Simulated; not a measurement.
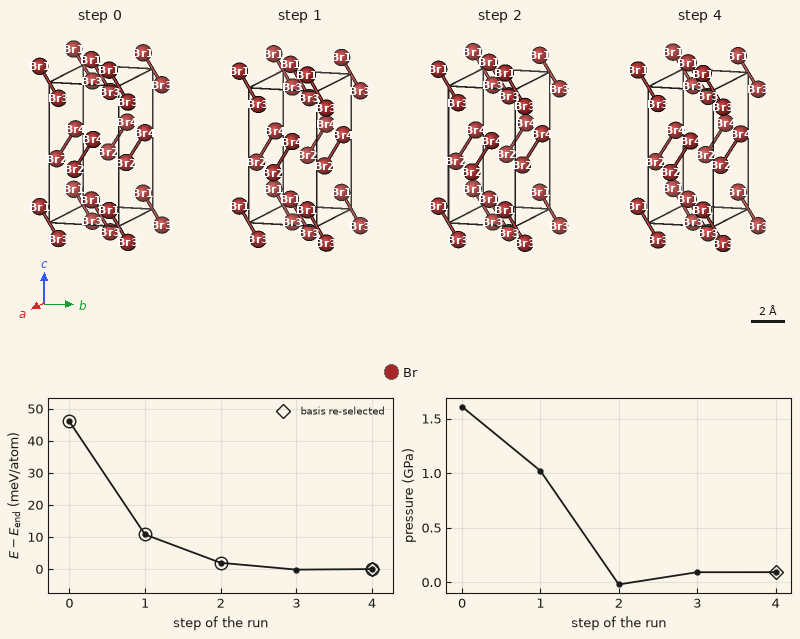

Frames of a relaxation of solid Br (set up in Cmce) (coarse preliminary run), marked on the history of the run. A ball-and-stick model of the conventional cell (2 times the calculation's cell), seen slightly off an axis. Lengths and directions refer to the drawn axes.

Computed with DFT PBE+D3(BJ), scalar-relativistic, plane waves, PAW. (plane-wave cutoff 420 eV; k-point mesh 6 × 6 × 4; occupations gaussian; smearing width 0.1 eV; no spin polarisation; cell and atoms relaxed; force threshold 0.05 eV/Å; at most 80 steps)

What happens along the run?

The largest moves relative to the cell, 0.11 Å, are those of Br1, Br2, Br3 and Br4. Br4 goes along [0 2 1]. Cell: a 6.670 → 6.880 Å (+3.2 %), b 4.480 → 4.202 Å (−6.2 %), c 8.720 → 8.477 Å (−2.8 %). Volume −5.9 %. Some distances before and after: Br1–Br3 2.268 → 2.398 Å. The space group stays Cmce (No. 64). The energy falls by 46.0 meV per atom in 3 accepted moves (4 points after the start). The largest force component goes from 1.1 to 0.018 eV/Å. Pressure: 1.61 GPa at the start and 0.09 GPa at the end. At 1 point the geometry stayed and the basis and grid were re-selected for the new cell (energy shift of 0.2 meV per atom at most each time). Energy changes below include the shifts from bases selected anew. From step 0 to 1: Br atoms move most (0.08 Å), volume −5.3 %, energy −35.3 meV per atom. From step 1 to 2: Br atoms move most (0.04 Å), volume +0.6 %, energy −8.8 meV per atom. From step 2 to 4: Br atoms move most (0.02 Å), volume −1.3 %, energy −2.0 meV per atom.

| step | E − E(0), meV/atom | largest force component, eV/Å | pressure, GPa | volume, Å³/atom | note |
| --- | --- | --- | --- | --- | --- |
| 0 | 0.00 | 1.0549 | 1.61 | 32.571 |  |
| 1 | -35.25 | 0.2839 | 1.02 | 30.834 |  |
| 2 | -44.08 | 0.0668 | -0.02 | 31.021 |  |
| 3 | -46.21 | 0.0182 | 0.09 | 30.633 |  |
| 4 | -46.04 | 0.0181 | 0.09 | 30.633 | same geometry, new basis |

A run of the PBE+D3(BJ) cell relaxation behind this (4 atoms in its input) took 13 s of wall time on one thread of Intel Xeon 6975P-C (Granite Rapids), with a peak memory of 0.46 GiB. Command: `dft run input.yaml --threads 1 --pin off --max-ram 2560MiB --backend cpu --events-out ev --progress --plain --runs-dir out`. The host was shared, so the time is rough. The program was a development build.
